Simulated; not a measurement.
GaIr: several calculations on one system

### Relaxation

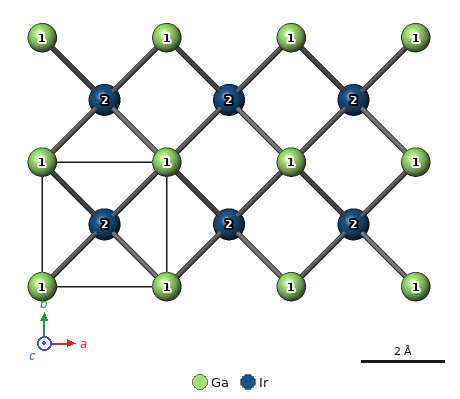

A crystal of GaIr (set up in Pm-3m), before the relaxation. Style: ball-and-stick. Shown: the cell of the calculation, repeated 3 × 2 × 1 with one cell outlined, along the c axis.

Theory: DFT PBEsol, scalar-relativistic, plane waves, PAW.

Input
```yaml
crystal:
  lattice:
    - [3.004, 0.0, 0.0]
    - [0.0, 3.004, 0.0]
    - [0.0, 0.0, 3.004]
  atoms:
    - { symbol: Ga, position: [0.0, 0.0, 0.0] }
    - { symbol: Ir, position: [0.5, 0.5, 0.5] }
basis:
  ecutwfc: 420
kpoints:
  mp_grid: { grid: [14, 14, 14] }
hamiltonian:
  xc: pbesol
scf:
  occupations: { method: gaussian, width: 0.1 }
output:
  forces: true
  stress: true
  eigenvalues: true
  write_density: true
  write_potential: true
  elf: true
  volumetric_format: npy
relax:
  adjacent_minimum: "off"
  f_tol: 0.005
  max_steps: 80
  cell: { stress_tol: 0.05 }
```

Launched with:
```bash
dft run input.yaml --threads 1 --pin off --max-ram 2560MiB --backend cpu --events-out ev --progress --plain --runs-dir out
```

**What does the optimiser find from here?**

After 3 accepted moves (4 points after the start) the energy has fallen by 5.1 meV per cell of the calculation. All forces vanish by symmetry, so only the cell relaxes. The pressure goes from 3.92 to −0.01 GPa. The SCF was repeated once at an unchanged geometry on a basis and grid sized afresh for the cell, which shifted the energy by 0.2 meV per cell of the calculation at most. The atoms keep their places relative to the cell (all moves are under 0.005 Å). The volume changes by +1.6 %, with a = b = c 3.004 → 3.020 Å (+0.5 %). Among the contacts that change: Ga1–Ir2 2.602 → 2.615 Å. The space group stays Pm-3m (No. 221).

Step by step:

| step | E − E(0), meV/atom | pressure, GPa | volume, Å³/atom | note |
| --- | --- | --- | --- | --- |
| 0 | 0.00 | 3.92 | 13.554 |  |
| 1 | -1.54 | -2.13 | 13.888 |  |
| 2 | -2.43 | -0.07 | 13.769 |  |
| 3 | -2.43 | 0.00 | 13.765 |  |
| 4 | -2.54 | -0.01 | 13.765 | same geometry, new basis |

### Relaxation

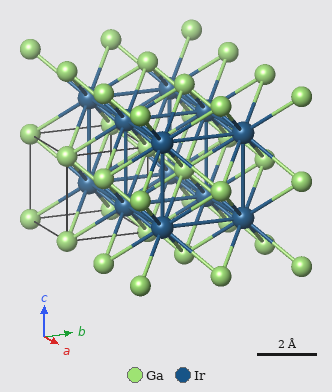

Starting structure of crystalline GaIr (set up in P4/mmm). The picture is a ball-and-stick view of the cell of the calculation, repeated 3 × 2 × 2 with one cell outlined, seen slightly off an axis.

Case: uniaxial strain along a of +2.0 %; b, c and atoms relaxed.

Level of theory: DFT PBEsol, scalar-relativistic, plane waves, PAW.

The input:
```yaml
crystal:
  lattice:
    - [3.0798983986, 0.0, 0.0]
    - [0.0, 3.0044106927, 0.0]
    - [0.0, 0.0, 3.0044106927]
  atoms:
    - { symbol: Ga, position: [0.0, 0.0, 0.0] }
    - { symbol: Ir, position: [0.5, 0.5, 0.5] }
basis:
  ecutwfc: 420
kpoints:
  mp_grid: { grid: [18, 18, 18] }
hamiltonian:
  xc: pbesol
scf:
  occupations: { method: gaussian, width: 0.1 }
output:
  forces: true
  stress: true
  eigenvalues: true
  write_density: true
  write_potential: true
  elf: true
  volumetric_format: npy
relax:
  adjacent_minimum: "off"
  f_tol: 0.008
  max_steps: 40
  cell: { stress_tol: 0.015, fix: [a, angles] }
```

Launched with:
```bash
dft run input.yaml --threads 1 --pin off --max-ram 2560MiB --backend cpu --events-out ev --progress --plain --runs-dir out
```

Predict the outcome.

Answer. The atoms keep their places relative to the cell (all moves are under 0.005 Å). The volume changes by −0.9 %, with a unchanged at 3.080 Å, b = c 3.004 → 2.991 Å (−0.4 %). Near-neighbour distances that change, for instance: Ir2–Ir2 3.004 → 2.991 Å, Ga1–Ir2 2.624 → 2.616 Å. Over 3 accepted moves (4 points after the start) the energy falls by 1.7 meV per cell of the calculation. All forces vanish by symmetry, so only the cell relaxes. Pressure: −2.19 GPa at the start and −0.05 GPa at the end. At 1 point the geometry stayed and the basis and grid were re-selected for the new cell (energy shift of 0.1 meV per cell of the calculation at most each time). The run took 93 s on 1 thread of Arm Neoverse V1, with other jobs on the host, peak memory 0.55 GiB.

### A change

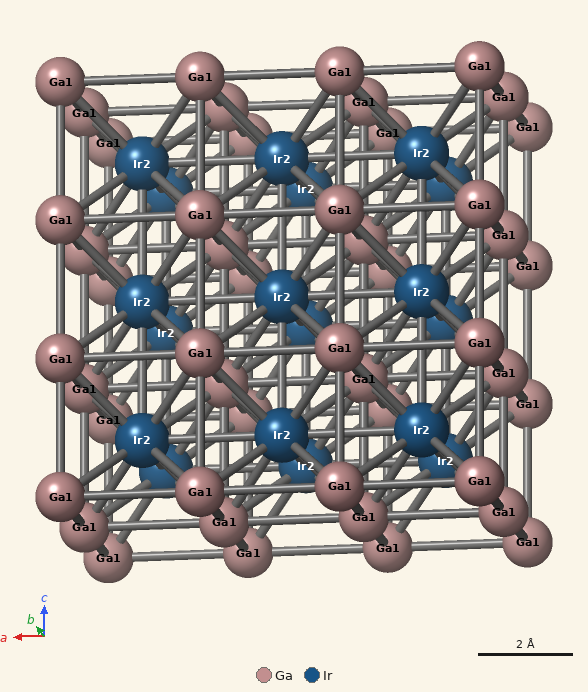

Reference structure: a crystal of GaIr (set up in Pm-3m). The picture is a ball-and-stick view of the cell of the calculation, repeated 3 × 2 × 3 with one cell outlined, seen from a free direction.

Theory: DFT PBEsol, scalar-relativistic, plane waves, PAW. Set-up: plane-wave cutoff 420 eV; k-point mesh 18 × 18 × 18; occupations gaussian; smearing width 0.1 eV; no spin polarisation.

The variant: Uniaxial strain along a, −3.0 %, is applied. The b and c axes and the atoms are relaxed.

Predict the response.

Energy change: +8.7 meV per atom. The pressure goes from 0.1 to 2.2 GPa. The principal stresses (compression positive) are 6.6 GPa along a and none across it. The volume changes by −0.8 %, with a 3.020 → 2.929 Å (−3.0 %), b = c 3.020 → 3.054 Å (+1.1 %). No atom moves by more than 0.005 Å relative to the cell. Among the bonded contacts that change: Ga–Ga 3.020 → 2.929 to 3.054 Å, Ir–Ir 3.020 → 2.929 to 3.054 Å, Ga–Ir 2.615 → 2.609 Å. The space group (tolerance 0.01 Å) goes from Pm-3m (No. 221) to P4/mmm (No. 123).

The changed structure in the same view:

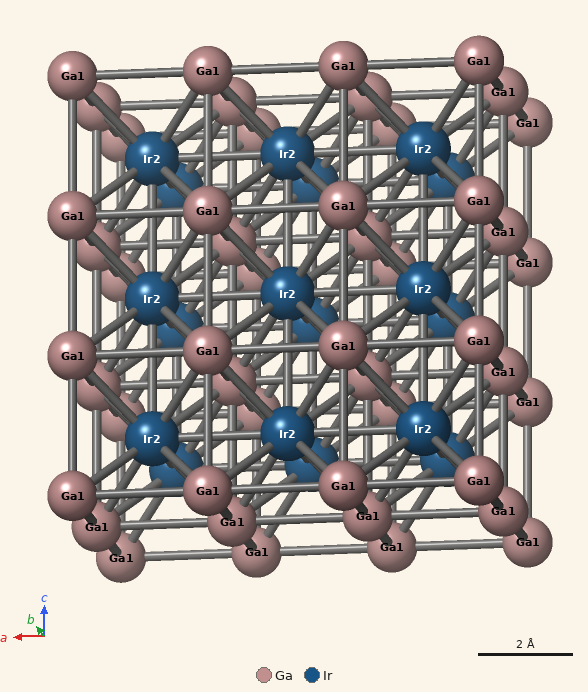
